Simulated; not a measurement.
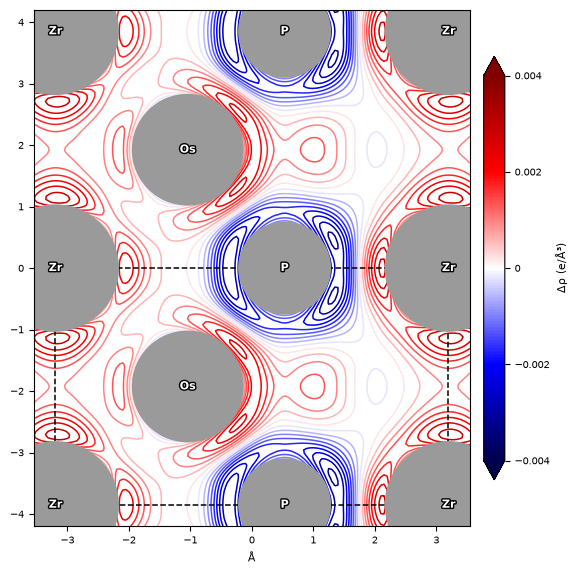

ZrPOs: difference of two self-consistent densities at the same geometry, ρ(PBEsol) − ρ(PBE), on the (100) plane of the conventional cell. Grey discs cover the cores, where the PAW densities can't be compared. Cores are masked to 1.0 Å (Zr), 0.8 Å (P) and 0.9 Å (Os).

Space group P-62m. Spin-orbit coupling, left out here, splits and shifts the levels of such heavy elements, by tenths of an eV up to several eV. The cell comes from a database of computed structures, not from a measurement.

Both runs: unnamed code, scalar-relativistic, plane waves and PAW, same cutoff, k-points and PAW files (made with PBE).

Q: What differs between the two levels of theory?

A: Against PBE, and outside the masked cores, the largest gain lies at the edge of the masked core of Os, and the largest loss, 0.004 e/Å³, lies 0.9 Å from a phosphorus nucleus. Bader charges are Zr +1.57, P −1.13 to −0.58 and Os −0.62 e with PBE and Zr +1.54, P −1.08 to −0.53 and Os −0.64 e with PBEsol. At this volume the pressure is 5 GPa with PBE and −1 GPa with PBEsol.

Run times: 91 s (PBEsol) and 100 s (base cell), on 2 threads of Arm Neoverse N1, with other jobs on the host.
